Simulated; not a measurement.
SrGd₂Al₂O₇: molecular dynamics (part 1 of 7)

System: SrGd₂Al₂O₇ (disordered cell, 12 atoms in the cell).
Method: DFT PBE, scalar-relativistic, plane waves, PAW, spin-polarised.

The structure derives from a Materials Project entry. It belongs to a series of runs on one base structure; here: melt, thermostat set to 3794 K. Figures and captions count atoms from 1; the log counts them from 0 in places.

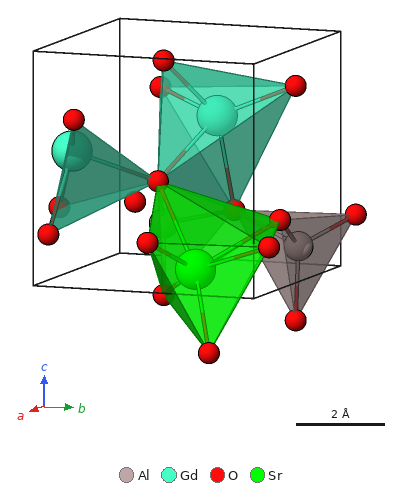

*The input geometry (polyhedral view of the cell of the calculation, seen slightly off an axis; polyhedra are completed across the faces of the cell). An atom can appear more than once, as a periodic image.*

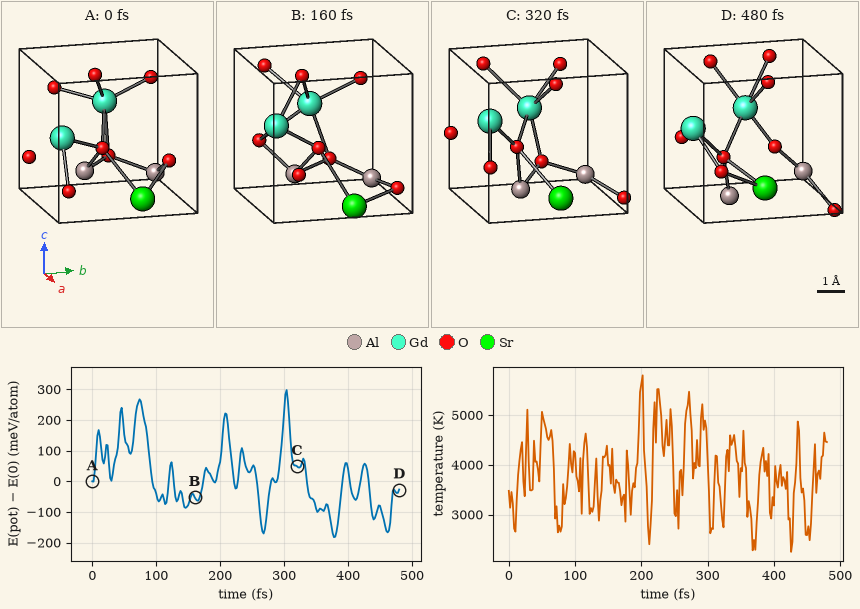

*Frames of the molecular dynamics (ball-and-stick, simulation cell, seen slightly off an axis) above the curves, on which the letters mark them.*

The trajectory kept here has 241 frames over 480 fs. The temperature starts at 3478 K, ranges from 2251 to 5800 K and averages 3781 K over the second half. The potential energy ends 26.5 meV/atom below its first value. With the common drift removed, the root-mean-square displacement is 1.11 Å, and O10 has moved furthest (2.10 Å).

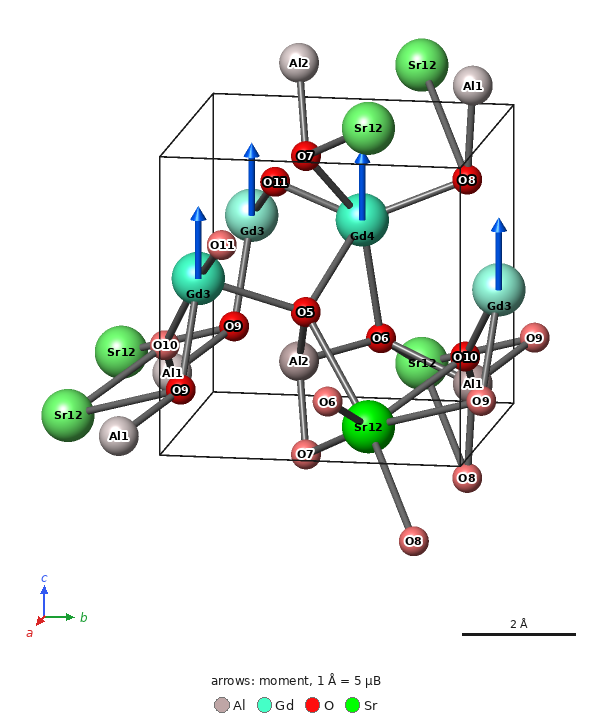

*Magnetic moments of the sites as blue arrows (ball-and-stick view of the cell of the calculation, seen slightly off an axis; neighbours outside the cell are drawn fainter; atoms are numbered from 1 in the order of the input); small moments hardly show. The run is collinear, so the axis drawn is arbitrary.*

Site moments: Gd3 (6.60 μB); Gd4 (6.47 μB). They are counted near the atoms and needn't add up to the moment of the cell.

The input that produced these results follows, with the program's output.

Input
```yaml
crystal:
  lattice:
    - [5.4261195765, 0.0, 0.0]
    - [0.0, 5.4261195765, 0.0]
    - [0.0, 0.0, 5.4261195765]
  atoms:
    - { symbol: Al, position: [0.2542485437, 0.9089044077, 1.1146201101] }
    - { symbol: Al, position: [0.4017546921, 0.3570798565, 0.2014846862] }
    - { symbol: Gd, position: [0.7758502076, 0.0883030669, 0.5479591738], spin: 7.47 }
    - { symbol: Gd, position: [0.2566611333, 0.5418365664, 0.6515070208], spin: 7.47 }
    - { symbol: O, position: [0.6295355183, 0.4196662031, 0.4169714596] }
    - { symbol: O, position: [0.1835208358, 0.5909965593, 0.2409781026] }
    - { symbol: O, position: [0.5129006025, 0.3998689984, 0.9141741036] }
    - { symbol: O, position: [0.2260058929, 0.8854556064, 0.7928079983] }
    - { symbol: O, position: [0.0032256937, 0.0702498341, 0.2228345658] }
    - { symbol: O, position: [0.5232763414, 0.9315378935, 0.2646688816] }
    - { symbol: O, position: [0.1011645601, 0.224117619, 0.7339862205] }
    - { symbol: Sr, position: [0.8066243175, 0.6598981002, 0.0791936105] }
basis:
  ecutwfc: 420
kpoints:
  mp_grid: { grid: [1, 1, 1] }
hamiltonian:
  xc: pbe
scf:
  occupations: { method: gaussian, width: 0.1 }
  lower_state_search: "off"
  convergence: { dr2_threshold: 1.0e-06 }
output:
  forces: true
  stress: true
  eigenvalues: true
  populations: true
magnetization:
  spin_polarized: true
md:
  timestep: 2.0
  n_steps: 240
  ensemble: nvt_langevin
  friction: 0.04
  temperature: 3794
  initial_velocities: maxwell_boltzmann
  seed: 166391
```

Run as:
```bash
dft run input.yaml --threads 8 --pin off --max-ram 14336MiB --backend cpu --events-out ev --progress --plain --runs-dir out
```

The program's output
```
Warning: md: disabling space-group detection — thermal motion breaks the input geometry's symmetry, so no spatial operation reduces the k-mesh or symmetrises the density; time reversal is kept, so that k and −k are solved as one point where they differ and the mesh holds both, and exact exchange and, on two spinor components, a DFT+U term hold to it where the run has them: on two components no moment then forms, and a state that bears one, which a typed moment (crystal.atoms[].spin; refused beside efield: under a hybrid functional) reaches, can lie lower, under hf by electronvolts; crystal.symmetry.detect: false (a key that needs symmetry detection or time reversal refuses this as the deck is read) with time_reversal: false beside it drops time reversal too
Warning: scf.convergence.dr2_threshold = 1e-6 eV is looser than this run's default, which is 1e-7 eV or tighter. The error in the forces grows as the threshold's square root, so leave the key out unless less accurate forces are enough
Warning: output.stress: scf.convergence.dr2_threshold = 1e-6 eV is looser than the 1.2e-9 eV advised for a printed stress (1e-10 eV for each atom of the cell: 12). What an SCF threshold leaves in a stress goes as its square root, and in the free energy as the threshold itself, and one threshold admits the most on a small cell: of the crystals measured, under no hybrid functional and no lock of the moments, on runs that ended without the residual-converged pass, on stresses that held no estimate of that error, the worst erred by over 100 MPa in a component at 1e-7 eV an atom and by under 5 at 1e-10. Set scf.convergence.dr2_threshold to 1.2e-9 eV or tighter. The threshold is an SCF's pass mark: one that does not reach it within its budget of iterations ends unconverged, or closes short of it on a stop that the run arms, and scf.convergence.dr2_threshold's page says what that costs each kind of run
Gd: projections on atomic orbitals take those of the free atom [Kr 4d10] 4f7 5s2 5p6 5d1 6s2, of charge +0.00 (hamiltonian.pseudopotentials.projection_atoms); the dataset's partial waves leave at most 2.5e-4 of an orbital's norm unspanned inside its sphere
Engine: dft, x86_64-unknown-linux-gnu
Pseudopotentials: kind: paw
Pseudopotential: Al, paw, valence charge 3, recommended cutoff 420 eV (normal), Al.paw
Pseudopotential: Gd, paw, valence charge 18, recommended cutoff 420 eV (normal), Gd.paw
Pseudopotential: O, paw, valence charge 6, recommended cutoff 420 eV (normal), O.paw
Pseudopotential: Sr, paw, valence charge 10, recommended cutoff 420 eV (normal), Sr.paw
Functional definition: PBE
  parameter kappa = 0.804
  parameter beta = 0.06672455060314922
  exchange = pbe_x(kappa = kappa, mu = beta*pi^2/3)
  correlation = pbe_c(beta = beta)
Crystal: 12 atoms, lattice volume = 159.760 Å³
Basis set: ecut = 420 eV, 3119 PW (Γ), exchange–correlation on 80×80×80 points (8 copies of the dense FFT grid, shifted against one another)
Bands: 67, of which v1, the nominal top of the filled ones, is band 47 counted from 1 (46 counted from 0)
Symmetry: 1 space group operations
k-points: 1
Non-local potential: Al, projectors of the file, l = 0: 2, l = 1: 2, l = 2: 1
Non-local potential: Gd, projectors of the file, l = 0: 3, l = 1: 2, l = 2: 2, l = 3: 3
Non-local potential: O, projectors of the file, l = 0: 2, l = 1: 2, l = 2: 1
Non-local potential: Sr, projectors of the file, l = 0: 3, l = 1: 2, l = 2: 2
PAW form: soft (Blöchl's): semilocal exchange-correlation on the pseudo side does not see the compensation charge
PAW one-centre angular grid: Al, 110 points (default); XC on 64 Gauss nodes
PAW one-centre angular grid: Gd, 590 points (default); XC on 64 Gauss nodes
PAW one-centre angular grid: O, 110 points (default); XC on 64 Gauss nodes
PAW one-centre angular grid: Sr, 110 points (default); XC on 64 Gauss nodes
Initial density: superposition of atomic densities (chi_scale 0.1, normalization cell, long waves kept (reshape's long-wave potential 0.08 eV rms))
Starting moments: Σ|m| = 14.94 μB on 2 of 12 sites
Initial wavefunctions: pseudopotential atomic-orbital guess
Functional: x = pbe(κ = 0.804, μ = 0.2195149727645171), c = pbe(β = 0.06672455060314922)
SCF iter   1: F=—  HF=-27279.242545 eV  |F-HF|=—  |Δ(HF+E_count)|=         —  Δρ=4.30e-1 (↑1.93e-1 ↓4.30e-1)  dr2=7.47e2  dr2_m=3.08e1  M=4.246 μB ∫|m|=4.440 μB  β_m=0.03  ethr=3.10e-3  ⟨swp⟩=7.5  Hψ=609  notcnv=0
Mixer restart at iter 1: flushing history
preconditioner: auto → Kerker (q_TF=auto, 2.497 Å⁻¹)  [metal: Δε(μ)=0.094 eV  Ē_g=12.492 eV  σ=0.100 eV  W_gap=0.49  n_scr=32 (ndim 8)  ℏωp=27.6 eV  f_vac=0.000  D(μ)=17.40/eV (n_scr^D=250)]
spin=Collinear: Kerker preconditioning applied to the charge; magnetization (m = ρ↑ − ρ↓) channel mixes plain (no charge-response kernel on spin).
SCF iter   2: F=—  HF=-27266.334595 eV  |F-HF|=—  |Δ(HF+E_count)|=    1.29e1  Δρ=1.59e-1 (↑1.59e-1 ↓1.11e-1)  dr2=6.98e1  dr2_m=1.73e1  M=12.000 μB ∫|m|=12.191 μB  β_m=0.09  ethr=3.10e-3  ⟨swp⟩=4.0  Hψ=235  notcnv=0  defer=25
Mixer restart at iter 2: flushing history
preconditioner: auto → Resta (q_TF=auto, 2.497 Å⁻¹)  ε∞=5.9  [insulator: Δε(μ)=0.149 eV  Ē_g=12.412 eV  σ=0.100 eV  W_gap=0.54  n_scr=32 (ndim 8)  ℏωp=27.6 eV  f_vac=0.000  D(μ)=18.60/eV (n_scr^D=250)  ε∞_Penn≈5.9]
spin=Collinear: Resta preconditioning applied to the charge; magnetization (m = ρ↑ − ρ↓) channel mixes plain (no charge-response kernel on spin).
SCF iter   3: F=—  HF=-27264.606500 eV  |F-HF|=—  |Δ(HF+E_count)|=    1.73e0  Δρ=1.52e-1 (↑1.36e-1 ↓1.52e-1)  dr2=1.18e1  dr2_m=2.88e1  M=13.995 μB ∫|m|=14.134 μB  β_m=0.27  ethr=3.10e-3  ⟨swp⟩=3.5  Hψ=266  notcnv=0  defer=19
Mixer restart at iter 3: flushing history
SCF iter   4: F=—  HF=-27263.850376 eV  |F-HF|=—  |Δ(HF+E_count)|=   7.56e-1  Δρ=1.17e-1 (↑1.04e-1 ↓1.17e-1)  dr2=1.00e1  dr2_m=1.65e1  M=14.000 μB ∫|m|=14.097 μB  β_m=0.54  ethr=3.10e-3  ⟨swp⟩=2.0  Hψ=270  notcnv=0  defer=19
Mixer restart at iter 4: flushing history
SCF iter   5: F=—  HF=-27261.878351 eV  |F-HF|=—  |Δ(HF+E_count)|=    1.97e0  Δρ=6.41e-2 (↑5.61e-2 ↓6.41e-2)  dr2=7.62e0  dr2_m=4.31e0  M=14.000 μB ∫|m|=14.049 μB  β_m=0.93  ethr=3.10e-3  ⟨swp⟩=2.0  Hψ=230  notcnv=0  defer=19
Mixer restart at iter 5: flushing history
SCF iter   6: F=—  HF=-27260.813379 eV  |F-HF|=—  |Δ(HF+E_count)|=    1.06e0  Δρ=2.28e-2 (↑2.25e-2 ↓2.28e-2)  dr2=4.46e0  dr2_m=1.49e-1  M=14.000 μB ∫|m|=14.025 μB  β_m=0.30  ethr=3.10e-3  ⟨swp⟩=2.5  Hψ=247  notcnv=0  defer=20
Mixer restart at iter 6: flushing history
spin-set hold released at iteration 6 (site moments contracting): the magnetisation degrees of freedom join the quasi-Newton model from the next iteration; the mixer history was flushed
SCF iter   7: F=—  HF=-27263.337274 eV  |F-HF|=—  |Δ(HF+E_count)|=    2.52e0  Δρ=1.87e-2 (↑1.68e-2 ↓1.87e-2)  dr2=2.48e0  dr2_m=1.05e-1  M=14.000 μB ∫|m|=14.033 μB  β_m=0.65  ethr=3.10e-3  ⟨swp⟩=2.0  Hψ=197  notcnv=0  defer=20
SCF iter   8: F=—  HF=-27265.750488 eV  |F-HF|=—  |Δ(HF+E_count)|=    2.41e0  Δρ=5.53e-3 (↑5.53e-3 ↓4.18e-3)  dr2=1.22e-1  dr2_m=1.78e-3  M=14.000 μB ∫|m|=14.057 μB  β_m=0.76  ethr=2.64e-3  ⟨swp⟩=4.0  Hψ=331  notcnv=0  defer=18
SCF iter   9: F=—  HF=-27265.808053 eV  |F-HF|=—  |Δ(HF+E_count)|=   5.76e-2  Δρ=7.69e-3 (↑6.29e-3 ↓7.69e-3)  dr2=3.41e-1  dr2_m=1.34e-3  M=14.000 μB ∫|m|=14.063 μB  β_m=0.76  ethr=1.30e-4  ⟨swp⟩=2.0  Hψ=238  notcnv=0  defer=18
SCF iter  10: F=—  HF=-27265.758871 eV  |F-HF|=—  |Δ(HF+E_count)|=   4.92e-2  Δρ=1.18e-3 (↑1.08e-3 ↓1.18e-3)  dr2=9.60e-3  dr2_m=2.39e-4  M=14.000 μB ∫|m|=14.059 μB  β_m=0.84  ethr=1.30e-4  ⟨swp⟩=2.0  Hψ=217  notcnv=0  defer=18
SCF iter  11: F=—  HF=-27265.762820 eV  |F-HF|=—  |Δ(HF+E_count)|=   3.95e-3  Δρ=7.21e-4 (↑6.87e-4 ↓7.21e-4)  dr2=3.02e-3  dr2_m=5.48e-5  M=14.000 μB ∫|m|=14.064 μB  β_m=0.80  ethr=1.02e-5  ⟨swp⟩=2.0  Hψ=210  notcnv=0  defer=18
SCF iter  12: F=—  HF=-27265.762953 eV  |F-HF|=—  |Δ(HF+E_count)|=   1.34e-4  Δρ=4.23e-4 (↑4.05e-4 ↓4.23e-4)  dr2=1.08e-3  dr2_m=1.98e-5  M=14.000 μB ∫|m|=14.064 μB  β_m=0.82  ethr=3.21e-6  ⟨swp⟩=2.0  Hψ=224  notcnv=0  defer=18
SCF iter  13: F=—  HF=-27265.763066 eV  |F-HF|=—  |Δ(HF+E_count)|=   1.13e-4  Δρ=2.00e-4 (↑2.00e-4 ↓1.49e-4)  dr2=1.56e-4  dr2_m=9.66e-6  M=14.000 μB ∫|m|=14.067 μB  β_m=0.79  ethr=1.15e-6  ⟨swp⟩=2.5  Hψ=207  notcnv=0  defer=18
SCF iter  14: F=—  HF=-27265.762982 eV  |F-HF|=—  |Δ(HF+E_count)|=   8.44e-5  Δρ=9.27e-5 (↑6.74e-5 ↓9.27e-5)  dr2=3.35e-5  dr2_m=2.68e-6  M=14.000 μB ∫|m|=14.069 μB  β_m=0.68  ethr=1.66e-7  ⟨swp⟩=2.0  Hψ=197  notcnv=0  defer=18
SCF iter  15: F=—  HF=-27265.762982 eV  |F-HF|=—  |Δ(HF+E_count)|=   2.30e-7  Δρ=4.67e-5 (↑4.30e-5 ↓4.67e-5)  dr2=4.62e-6  dr2_m=2.08e-6  M=14.000 μB ∫|m|=14.069 μB  β_m=0.84  ethr=3.57e-8  ⟨swp⟩=2.0  Hψ=210  notcnv=0  defer=18
SCF iter  16: F=—  HF=-27265.762989 eV  |F-HF|=—  |Δ(HF+E_count)|=   7.00e-6  Δρ=3.89e-5 (↑3.80e-5 ↓3.89e-5)  dr2=5.38e-6  dr2_m=7.32e-7  M=14.000 μB ∫|m|=14.070 μB  β_m=0.71  ethr=4.91e-9  ⟨swp⟩=2.0  Hψ=210  notcnv=0  defer=18
SCF iter  17: F=-27265.762988 eV  HF=-27265.762988 eV  |F-HF|=3.32e-7  |Δ(HF+E_count)|=   3.82e-7  Δρ=2.15e-5 (↑2.15e-5 ↓1.23e-5)  dr2=7.06e-7  dr2_m=3.14e-7  M=14.000 μB ∫|m|=14.071 μB  ethr=1.06e-9  ⟨swp⟩=13.5  Hψ=851  notcnv=0
SCF 1 converged in 17 iterations: F = -27265.762988 eV  dr2 = 7.06e-7
  greatest PAW one-centre occupation: 1.000 electrons in one spin orbital (limit 2), on the Gd atom at site 3 (counted from 0), in its partial waves of l = 0
md step     0: t =     0.00 fs  T =  3477.8 K  F+E_penalty+E_count = -27265.76298792 eV  E_kin = 5.394537 eV  P_inst = 26.3135 GPa  (17 SCF iters)
Initial density: handed on by an earlier stage of this run
Starting moments: Σ|m| = 14.94 μB on 2 of 12 sites; this step starts from the density that it was given
Initial wavefunctions: those handed on with the density
iter 1 solved again at ethr=6.63e-5 eV; its pass at ethr=3.10e-3 eV (dr2=6.24e-2 eV) is discarded
SCF iter   1: F=—  HF=-27265.779422 eV  |F-HF|=—  |Δ(HF+E_count)|=         —  Δρ=5.13e-3 (↑4.95e-3 ↓5.13e-3)  dr2=6.38e-2  dr2_m=1.57e-2  M=14.000 μB ∫|m|=14.064 μB  β_m=0.30  ethr=6.63e-5  ⟨swp⟩=2.0  Hψ=606  notcnv=0
preconditioner: auto → Resta (q_TF=auto, 2.497 Å⁻¹)  ε∞=5.4  [insulator: Δε(μ)=0.870 eV  Ē_g=13.091 eV  σ=0.100 eV  W_gap=1.00  n_scr=32 (ndim 8)  ℏωp=27.6 eV  f_vac=0.044  D(μ)=0.00/eV (n_scr^D=0)  ε∞_Penn≈5.4]
spin=Collinear: Resta preconditioning applied to the charge; magnetization (m = ρ↑ − ρ↓) channel mixes plain (no charge-response kernel on spin).
SCF iter   2: F=—  HF=-27265.774049 eV  |F-HF|=—  |Δ(HF+E_count)|=   5.37e-3  Δρ=3.56e-3 (↑3.39e-3 ↓3.56e-3)  dr2=2.69e-2  dr2_m=8.21e-3  M=14.000 μB ∫|m|=14.064 μB  β_m=0.56  ethr=6.63e-5  ⟨swp⟩=1.0  Hψ=134  notcnv=0
SCF iter   3: F=—  HF=-27265.773329 eV  |F-HF|=—  |Δ(HF+E_count)|=   7.20e-4  Δρ=1.32e-3 (↑1.32e-3 ↓1.28e-3)  dr2=8.85e-3  dr2_m=4.67e-4  M=14.000 μB ∫|m|=14.063 μB  β_m=0.53  ethr=2.86e-5  ⟨swp⟩=2.0  Hψ=234  notcnv=0
SCF iter   4: F=—  HF=-27265.772265 eV  |F-HF|=—  |Δ(HF+E_count)|=   1.06e-3  Δρ=4.63e-4 (↑3.45e-4 ↓4.63e-4)  dr2=8.86e-4  dr2_m=1.70e-5  M=14.000 μB ∫|m|=14.061 μB  β_m=0.50  ethr=9.41e-6  ⟨swp⟩=2.0  Hψ=200  notcnv=0
SCF iter   5: F=—  HF=-27265.772177 eV  |F-HF|=—  |Δ(HF+E_count)|=   8.84e-5  Δρ=1.82e-4 (↑1.82e-4 ↓1.72e-4)  dr2=1.29e-4  dr2_m=8.82e-6  M=14.000 μB ∫|m|=14.061 μB  β_m=0.69  ethr=9.43e-7  ⟨swp⟩=2.5  Hψ=196  notcnv=0
SCF iter   6: F=—  HF=-27265.772216 eV  |F-HF|=—  |Δ(HF+E_count)|=   3.95e-5  Δρ=9.23e-5 (↑9.23e-5 ↓8.96e-5)  dr2=4.25e-5  dr2_m=2.45e-6  M=14.000 μB ∫|m|=14.060 μB  β_m=0.59  ethr=1.37e-7  ⟨swp⟩=2.0  Hψ=202  notcnv=0
SCF iter   7: F=—  HF=-27265.772212 eV  |F-HF|=—  |Δ(HF+E_count)|=   4.40e-6  Δρ=3.41e-5 (↑3.41e-5 ↓3.09e-5)  dr2=3.99e-6  dr2_m=8.65e-7  M=14.000 μB ∫|m|=14.060 μB  β_m=0.74  ethr=4.52e-8  ⟨swp⟩=2.0  Hψ=202  notcnv=0
SCF iter   8: F=—  HF=-27265.772214 eV  |F-HF|=—  |Δ(HF+E_count)|=   2.75e-6  Δρ=2.58e-5 (↑2.58e-5 ↓2.10e-5)  dr2=2.34e-6  dr2_m=2.28e-7  M=14.000 μB ∫|m|=14.059 μB  β_m=0.63  ethr=1.06e-9  ⟨swp⟩=8.0  Hψ=607  notcnv=0
SCF iter   9: F=-27265.772214 eV  HF=-27265.772214 eV  |F-HF|=6.11e-8  |Δ(HF+E_count)|=   2.02e-7  Δρ=8.69e-6 (↑8.69e-6 ↓7.70e-6)  dr2=1.30e-7  dr2_m=6.69e-8  M=14.000 μB ∫|m|=14.059 μB  ethr=1.06e-9  ⟨swp⟩=3.5  Hψ=525  notcnv=0
SCF 2 converged in 9 iterations: F = -27265.772214 eV  dr2 = 1.30e-7
[... from here on the iterations of each SCF are left out, up to the last one ...]
md step     1: t =     2.00 fs  T =  3138.9 K  F+E_penalty+E_count = -27265.77221422 eV  E_kin = 4.868733 eV  P_inst = 26.6724 GPa  (9 SCF iters)
[... from here on the SCF iterations and repeated set-up lines of each step are left out, up to the last step ...]
SCF 3 converged in 9 iterations: F = -27265.336938 eV  dr2 = 1.55e-7
md step     2: t =     4.00 fs  T =  3454.9 K  F+E_penalty+E_count = -27265.33693788 eV  E_kin = 5.358887 eV  P_inst = 29.0008 GPa  (9 SCF iters)
SCF 4 converged in 8 iterations: F = -27264.631355 eV  dr2 = 6.34e-7
md step     3: t =     6.00 fs  T =  3227.5 K  F+E_penalty+E_count = -27264.63135504 eV  E_kin = 5.006226 eV  P_inst = 31.3166 GPa  (8 SCF iters)
SCF 5 converged in 8 iterations: F = -27263.978445 eV  dr2 = 3.73e-7
md step     4: t =     8.00 fs  T =  2720.9 K  F+E_penalty+E_count = -27263.97844497 eV  E_kin = 4.220385 eV  P_inst = 32.7605 GPa  (8 SCF iters)
SCF 6 converged in 8 iterations: F = -27263.755547 eV  dr2 = 5.79e-7
```

Cost: a run of the PBE dynamics calculation behind this (12 atoms in its input) took 8.2 min of wall time on 8 threads of AMD EPYC 7R43 (Zen 3), with a peak memory of 0.5 GiB. The host was shared with other jobs. The program was a development build.
